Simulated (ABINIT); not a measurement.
# Al2Au (Fm-3m) in ABINIT: further runs

The runs below take Al2Au through equation of state, with RPBE, BLYP, AM05, revPBE.

Everything below comes from runs of ABINIT 10.8.3 (patched build). Logs are shortened: lines on timing, memory, paths and dates and some standing lists are left out, and cuts for length are marked. The log counts tension as positive stress, the text compression.

**1. The crystal as given**

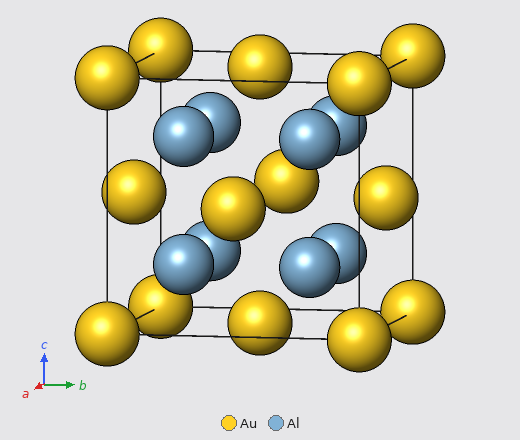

The structure, seen slightly off an axis (gold amber, aluminium light blue).

**2. Equation of state, RPBE**

The input, run.abi:

```
# Datasets: one volume each
ndtset 7
getwfk -1
scalecart1 3*0.9795861087
scalecart2 3*0.9864848297
scalecart3 3*0.9932883884
scalecart4 3*1.0000000000
scalecart5 3*1.0066227096
scalecart6 3*1.0131594038
scalecart7 3*1.0196128224

# Pseudopotentials
pp_dirpath "./"
pseudos "Au.GGA_PBE-JTH.xml, Al.GGA_PBE-JTH.xml"

# Structure
acell 4.2426406871 4.2426406871 4.2426406871 Angstrom
rprim
     0.0000000000     0.7071067812     0.7071067812
     0.7071067812     0.0000000000     0.7071067812
     0.7071067812     0.7071067812     0.0000000000
ntypat 2
znucl 79 13
natom 3
typat 1 2 2
xred
     0.0000000000     0.0000000000     0.0000000000
     0.7500000000     0.7500000000     0.7500000000
     0.2500000000     0.2500000000     0.2500000000

# Plane-wave basis
ecut 24.0
pawecutdg 46.0
pawxcdev 0

# k points
kptopt 1
ngkpt 8 8 8
nshiftk 1
shiftk 0.0 0.0 0.0

# Exchange and correlation
ixc 15

# Bands and occupations
nband 13
occopt 3
tsmear 0.00183747

# SCF cycle
nstep 100
tolvrs 1.0e-9

# Output
iomode 3
prtwf 1
prtden 0
prteig 0
prtebands 0
enunit 1
```

Potentials or basis: JTH PAW PBE v2.0.

Launch:

```sh
> abinit run.abi > log 2>&1
```

run.abo:

```text
.Version 10.8.3 of ABINIT
 DATASET    1 : space group Fm -3 m (#225); Bravais cF (face-center cubic)
================================================================================
 Values of the parameters that define the memory need for DATASET  1.
     intxc =       0    ionmov =       0      iscf =      17    lmnmax =      18
     lnmax =       6     mgfft =      36  mpssoang =       3    mqgrid =    3001
     natom =       3  nloc_mem =       2    nspden =       1   nspinor =       1
    nsppol =       1      nsym =      48    n1xccc =       1    ntypat =       2
    occopt =       3   xclevel =       2
       mpw =        1936          nfft =       46656          nkpt =          29
 PAW method is used; the additional fine FFT grid is defined by:
   mgfftf=        48    nfftf =    110592
================================================================================
================================================================================
[... 71 lines left out ...]
 DATASET    7 : space group Fm -3 m (#225); Bravais cF (face-center cubic)
================================================================================
 Values of the parameters that define the memory need for DATASET  7.
     intxc =       0    ionmov =       0      iscf =      17    lmnmax =      18
     lnmax =       6     mgfft =      40  mpssoang =       3    mqgrid =    3001
     natom =       3  nloc_mem =       2    nspden =       1   nspinor =       1
    nsppol =       1      nsym =      48    n1xccc =       1    ntypat =       2
    occopt =       3   xclevel =       2
       mpw =        2186          nfft =       64000          nkpt =          29
 PAW method is used; the additional fine FFT grid is defined by:
   mgfftf=        50    nfftf =    125000
================================================================================
================================================================================

--------------------------------------------------------------------------------
------------- Echo of variables that govern the present computation ------------
--------------------------------------------------------------------------------
 -outvars: echo values of preprocessed input variables --------
            acell      8.0174289493E+00  8.0174289493E+00  8.0174289493E+00 Bohr
              amu      1.96966540E+02  2.69815390E+01
             ecut      2.40000000E+01 Hartree
           enunit           1
           getwfk          -1
              ixc          15
           jdtset        1    2    3    4    5    6    7
         kptrlatt        8    0    0      0    8    0      0    0    8
          kptrlen1     6.28300962E+01
          kptrlen2     6.32725763E+01
          kptrlen3     6.37089526E+01
          kptrlen4     6.41394316E+01
          kptrlen5     6.45642084E+01
          kptrlen6     6.49834683E+01
          kptrlen7     6.53973869E+01
            natom           3
            nband          13
           ndtset           7
            ngfft1         36      36      36
            ngfft2         36      36      36
            ngfft3         36      36      36
            ngfft4         36      36      36
            ngfft5         36      36      36
            ngfft6         36      36      36
            ngfft7         40      40      40
          ngfftdg1         48      48      48
          ngfftdg2         50      50      50
          ngfftdg3         50      50      50
          ngfftdg4         50      50      50
          ngfftdg5         50      50      50
          ngfftdg6         50      50      50
          ngfftdg7         50      50      50
             nkpt          29
            nstep         100
             nsym          48
           ntypat           2
           occopt           3
        pawecutdg      4.60000000E+01 Hartree
         pawxcdev           0
           prtden           0
        prtebands           0
           prteig           0
            rprim1     0.0000000000E+00  6.9267198023E-01  6.9267198023E-01
                       6.9267198023E-01  0.0000000000E+00  6.9267198023E-01
                       6.9267198023E-01  6.9267198023E-01  0.0000000000E+00
            rprim2     0.0000000000E+00  6.9755011263E-01  6.9755011263E-01
                       6.9755011263E-01  0.0000000000E+00  6.9755011263E-01
                       6.9755011263E-01  6.9755011263E-01  0.0000000000E+00
            rprim3     0.0000000000E+00  7.0236095512E-01  7.0236095512E-01
                       7.0236095512E-01  0.0000000000E+00  7.0236095512E-01
                       7.0236095512E-01  7.0236095512E-01  0.0000000000E+00
            rprim4     0.0000000000E+00  7.0710678120E-01  7.0710678120E-01
                       7.0710678120E-01  0.0000000000E+00  7.0710678120E-01
                       7.0710678120E-01  7.0710678120E-01  0.0000000000E+00
            rprim5     0.0000000000E+00  7.1178974407E-01  7.1178974407E-01
                       7.1178974407E-01  0.0000000000E+00  7.1178974407E-01
                       7.1178974407E-01  7.1178974407E-01  0.0000000000E+00
            rprim6     0.0000000000E+00  7.1641188486E-01  7.1641188486E-01
                       7.1641188486E-01  0.0000000000E+00  7.1641188486E-01
                       7.1641188486E-01  7.1641188486E-01  0.0000000000E+00
            rprim7     0.0000000000E+00  7.2097514092E-01  7.2097514092E-01
                       7.2097514092E-01  0.0000000000E+00  7.2097514092E-01
                       7.2097514092E-01  7.2097514092E-01  0.0000000000E+00
          spgroup         225
           tolvrs      1.00000000E-09
           tsmear      1.83747000E-03 Hartree
            typat      1  2  2
           useylm           1
           xangst1     0.0000000000E+00  0.0000000000E+00  0.0000000000E+00
                       4.4081374892E+00  4.4081374892E+00  4.4081374892E+00
                       1.4693791631E+00  1.4693791631E+00  1.4693791631E+00
           xangst2     0.0000000000E+00  0.0000000000E+00  0.0000000000E+00
                       4.4391817337E+00  4.4391817337E+00  4.4391817337E+00
                       1.4797272446E+00  1.4797272446E+00  1.4797272446E+00
           xangst3     0.0000000000E+00  0.0000000000E+00  0.0000000000E+00
                       4.4697977479E+00  4.4697977479E+00  4.4697977479E+00
                       1.4899325826E+00  1.4899325826E+00  1.4899325826E+00
           xangst4     0.0000000000E+00  0.0000000000E+00  0.0000000000E+00
                       4.5000000001E+00  4.5000000001E+00  4.5000000001E+00
                       1.5000000000E+00  1.5000000000E+00  1.5000000000E+00
           xangst5     0.0000000000E+00  0.0000000000E+00  0.0000000000E+00
                       4.5298021933E+00  4.5298021933E+00  4.5298021933E+00
                       1.5099340644E+00  1.5099340644E+00  1.5099340644E+00
           xangst6     0.0000000000E+00  0.0000000000E+00  0.0000000000E+00
                       4.5592173172E+00  4.5592173172E+00  4.5592173172E+00
[... 10 lines left out ...]
            xcart3     0.0000000000E+00  0.0000000000E+00  0.0000000000E+00
                       8.4466935817E+00  8.4466935817E+00  8.4466935817E+00
                       2.8155645272E+00  2.8155645272E+00  2.8155645272E+00
            xcart4     0.0000000000E+00  0.0000000000E+00  0.0000000000E+00
                       8.5037675667E+00  8.5037675667E+00  8.5037675667E+00
                       2.8345891889E+00  2.8345891889E+00  2.8345891889E+00
            xcart5     0.0000000000E+00  0.0000000000E+00  0.0000000000E+00
                       8.5600855498E+00  8.5600855498E+00  8.5600855498E+00
                       2.8533618499E+00  2.8533618499E+00  2.8533618499E+00
            xcart6     0.0000000000E+00  0.0000000000E+00  0.0000000000E+00
                       8.6156720779E+00  8.6156720779E+00  8.6156720779E+00
                       2.8718906926E+00  2.8718906926E+00  2.8718906926E+00
            xcart7     0.0000000000E+00  0.0000000000E+00  0.0000000000E+00
                       8.6705504497E+00  8.6705504497E+00  8.6705504497E+00
                       2.8901834832E+00  2.8901834832E+00  2.8901834832E+00
             xred      0.0000000000E+00  0.0000000000E+00  0.0000000000E+00
                       7.5000000000E-01  7.5000000000E-01  7.5000000000E-01
                       2.5000000000E-01  2.5000000000E-01  2.5000000000E-01
            znucl       79.00000   13.00000

================================================================================

 chkinp: Checking input parameters for consistency, jdtset=   1.

 chkinp: Checking input parameters for consistency, jdtset=   2.
[... 40 lines left out ...]
 getcut: wavevector=  0.0000  0.0000  0.0000  ngfft=  48  48  48
         ecut(hartree)=     46.000   => boxcut(ratio)=   2.00179

--- Pseudopotential description ------------------------------------------------
- pspini: atom type   1  psp file is ./Au.GGA_PBE-JTH.xml
 Pseudopotential format is: paw10
 basis_size (lnmax)=  6 (lmn_size= 18), orbitals=   0   0   1   1   2   2
 Spheres core radius: rc_sph= 2.50869560
 Shapefunction is SIN type: shapef(r)=[sin(pi*r/rshp)/(pi*r/rshp)]**2
 Radius for shape functions =  2.26305713
 Compensation charge density is not taken into account in XC energy/potential

- pspini: atom type   2  psp file is ./Al.GGA_PBE-JTH.xml
 Pseudopotential format is: paw10
 basis_size (lnmax)=  4 (lmn_size=  8), orbitals=   0   0   1   1
 Spheres core radius: rc_sph= 1.90363307
 Shapefunction is SIN type: shapef(r)=[sin(pi*r/rshp)/(pi*r/rshp)]**2
 Radius for shape functions =  1.60786206
 Compensation charge density is not taken into account in XC energy/potential

   4.74247219E+02                                ecore*ucvol(ha*bohr**3)
--------------------------------------------------------------------------------

[... 1221 lines left out ...]
 getcut: wavevector=  0.0000  0.0000  0.0000  ngfft=  40  40  40
         ecut(hartree)=     24.000   => boxcut(ratio)=   2.21880

 getcut : COMMENT -
  Note that boxcut > 2.2 ; recall that boxcut=Gcut(box)/Gcut(sphere) = 2
  is sufficient for exact treatment of convolution.
  Such a large boxcut is a waste : you could raise ecut
  e.g. ecut=   29.538533 Hartrees makes boxcut=2

 Fine grid specifications (used for densities):

 getcut: wavevector=  0.0000  0.0000  0.0000  ngfft=  50  50  50
         ecut(hartree)=     46.000   => boxcut(ratio)=   2.00415
--------------------------------------------------------------------------------
[... 156 lines left out ...]
-Cartesian components of stress tensor (GPa)         [Pressure= -1.2065E+00 GPa]
- sigma(1 1)=  1.20647428E+00  sigma(3 2)=  0.00000000E+00
- sigma(2 2)=  1.20647428E+00  sigma(3 1)=  0.00000000E+00
- sigma(3 3)=  1.20647428E+00  sigma(2 1)=  0.00000000E+00

== END DATASET(S) ==============================================================
================================================================================

 -outvars: echo values of variables after computation  --------
            acell      8.0174289493E+00  8.0174289493E+00  8.0174289493E+00 Bohr
           etotal1    -3.8330047064E+01
           etotal2    -3.8333067800E+01
           etotal3    -3.8335318713E+01
           etotal4    -3.8336884404E+01
           etotal5    -3.8337839936E+01
           etotal6    -3.8338251374E+01
           etotal7    -3.8338177786E+01
            fcart1    -0.0000000000E+00 -0.0000000000E+00 -0.0000000000E+00
                      -0.0000000000E+00 -0.0000000000E+00 -0.0000000000E+00
                      -0.0000000000E+00 -0.0000000000E+00 -0.0000000000E+00
            fcart2    -0.0000000000E+00 -0.0000000000E+00 -0.0000000000E+00
                      -0.0000000000E+00 -0.0000000000E+00 -0.0000000000E+00
                      -0.0000000000E+00 -0.0000000000E+00 -0.0000000000E+00
            fcart3    -0.0000000000E+00 -0.0000000000E+00 -0.0000000000E+00
                      -0.0000000000E+00 -0.0000000000E+00 -0.0000000000E+00
                      -0.0000000000E+00 -0.0000000000E+00 -0.0000000000E+00
            fcart4     1.1595755926E-32 -1.1982281123E-31  2.0485835469E-31
[... 52 lines left out ...]
           xangst3     0.0000000000E+00  0.0000000000E+00  0.0000000000E+00
                       4.4697977479E+00  4.4697977479E+00  4.4697977479E+00
                       1.4899325826E+00  1.4899325826E+00  1.4899325826E+00
           xangst4     0.0000000000E+00  0.0000000000E+00  0.0000000000E+00
                       4.5000000001E+00  4.5000000001E+00  4.5000000001E+00
                       1.5000000000E+00  1.5000000000E+00  1.5000000000E+00
           xangst5     0.0000000000E+00  0.0000000000E+00  0.0000000000E+00
                       4.5298021933E+00  4.5298021933E+00  4.5298021933E+00
                       1.5099340644E+00  1.5099340644E+00  1.5099340644E+00
           xangst6     0.0000000000E+00  0.0000000000E+00  0.0000000000E+00
                       4.5592173172E+00  4.5592173172E+00  4.5592173172E+00
                       1.5197391057E+00  1.5197391057E+00  1.5197391057E+00
           xangst7     0.0000000000E+00  0.0000000000E+00  0.0000000000E+00
                       4.5882577009E+00  4.5882577009E+00  4.5882577009E+00
                       1.5294192336E+00  1.5294192336E+00  1.5294192336E+00
             xred      0.0000000000E+00  0.0000000000E+00  0.0000000000E+00
                       7.5000000000E-01  7.5000000000E-01  7.5000000000E-01
                       2.5000000000E-01  2.5000000000E-01  2.5000000000E-01
 Calculation completed.
```

Wall time 6.5 min (1 thread of Arm Neoverse V1, shared host); peak memory 0.18 GiB.

What came out:

```yaml
Equilibrium_volume: 18.84 Å³/atom
Bulk_modulus: 98 GPa
Pressure_derivative_of_the_bulk_modulus: 5.0
```

Energy against volume, from the lowest point:
```csv
volume (Å³/atom),energy (meV/atom)
16.920,74.42
17.280,47.02
17.640,26.60
18.000,12.40
18.360,3.73
18.720,0.00
19.080,0.67
```

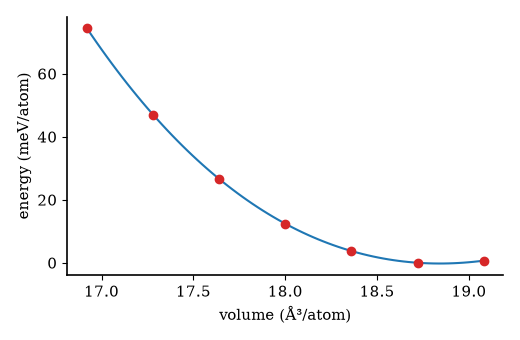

E(V) and its fit.

Caveat: pressures at fixed basis lie under the slope of the energies; the PAW data sets were made with another functional, which shifts forces and pressure a little.

**3. Equation of state, BLYP**

run.abi, as its differences from that of step 2:

```diff
@@ -42,3 +42,3 @@
 # Exchange and correlation
-ixc 15
+ixc -106131
```

Potentials or basis: JTH PAW PBE v2.0.

Launch:

```sh
> abinit run.abi > log 2>&1
```

Wall time 6.8 min (1 thread of Arm Neoverse V1, shared host); peak memory 0.18 GiB.

The run converged. Its results:

| Property | Result |
| --- | --- |
| Equilibrium volume | 19.32 Å³/atom (rough: see the caveat) |
| Bulk modulus | 85 GPa (rough) |

Energy against volume, from the lowest point:
| volume (Å³/atom) | energy (meV/atom) |
| --- | --- |
| 16.920 | 103.01 |
| 17.280 | 70.96 |
| 17.640 | 45.81 |
| 18.000 | 26.78 |
| 18.360 | 13.19 |
| 18.720 | 4.43 |
| 19.080 | 0.00 |

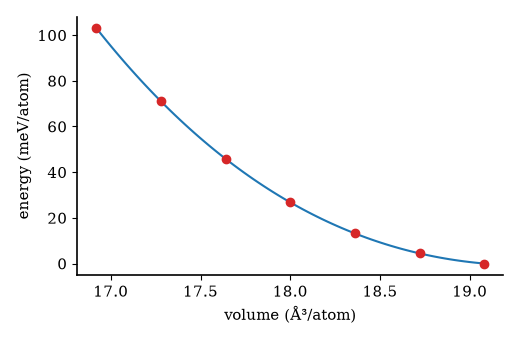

Energy against volume with the fitted curve.

Caveat: pressures at fixed basis lie under the slope of the energies; the minimum lies outside the volumes run; the PAW data sets were made with another functional, which shifts forces and pressure a little. Spin-orbit coupling is left out, which matters for the levels of Au.

**4. Equation of state, AM05**

run.abi, as its differences from that of step 3:

```diff
@@ -42,3 +42,3 @@
 # Exchange and correlation
-ixc -106131
+ixc -120135
```

Launch:

```sh
> abinit run.abi > log 2>&1
```

Run time: 6.8 min. Hardware: 1 thread of Arm Neoverse V1, shared host; peak memory 0.18 GiB.

It converged, with:

```yaml
Equilibrium_volume: 17.98 Å³/atom
Bulk_modulus: 115 GPa
Pressure_derivative_of_the_bulk_modulus: 5.0
```

Energy against volume, from the lowest point:
```
volume (Å³/atom)  energy (meV/atom)
          16.920              25.41
          17.280              10.63
          17.640               2.41
          18.000               0.00
          18.360               2.74
          18.720              10.06
          19.080              21.43
```

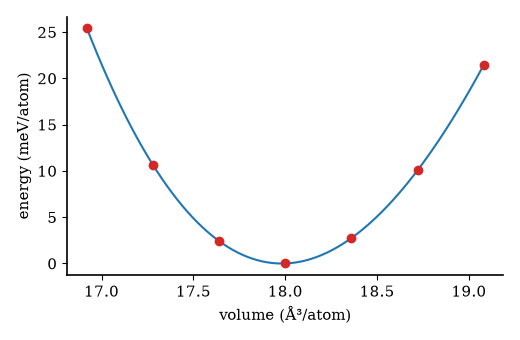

E(V) and its fit.

Caveat: pressures at fixed basis lie under the slope of the energies; the PAW data sets were made with another functional, which shifts forces and pressure a little. Spin-orbit coupling is left out, which matters for the levels of Au.

**5. Equation of state, revPBE**

run.abi, as its differences from that of step 4:

```diff
@@ -42,3 +42,3 @@
 # Exchange and correlation
-ixc -120135
+ixc 14
```

Launch:

```sh
> abinit run.abi > log 2>&1
```

Run time: 6.2 min. Hardware: 1 thread of Arm Neoverse V1, shared host; peak memory 0.18 GiB.

The run converged. Its results:

* Equilibrium volume: 18.76 Å³/atom
* Bulk modulus: 100 GPa
* Pressure derivative of the bulk modulus: 5.0

Energy against volume, from the lowest point:
| volume (Å³/atom) | energy (meV/atom) |
| --- | --- |
| 16.920 | 68.89 |
| 17.280 | 42.68 |
| 17.640 | 23.40 |
| 18.000 | 10.31 |
| 18.360 | 2.70 |
| 18.720 | 0.00 |
| 19.080 | 1.66 |

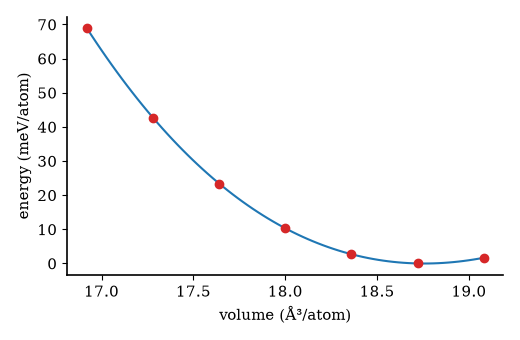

The points and the Birch-Murnaghan fit.

Caveat: pressures at fixed basis lie under the slope of the energies; the PAW data sets were made with another functional, which shifts forces and pressure a little.

**6. The runs side by side**

```tsv
level	V0 of scaled cells (Å³/atom)	B0 (GPa)
RPBE	18.84	98
BLYP	-	-
AM05	17.98	115
revPBE	18.76	100
```

Alike in all rows: task equation of state; potentials or basis JTH PAW PBE v2.0; no spin polarisation; cell as given; k mesh 8 × 8 × 8; cutoff (eV) 653; smearing fermi-dirac 0.05 eV.

Caveats: pressures at fixed basis lie under the slope of the energies; the PAW data sets were made with another functional, which shifts forces and pressure a little; the minimum lies outside the volumes run (some runs).

Total energies depend on the potentials used, so only differences within one code and one set of settings carry meaning.
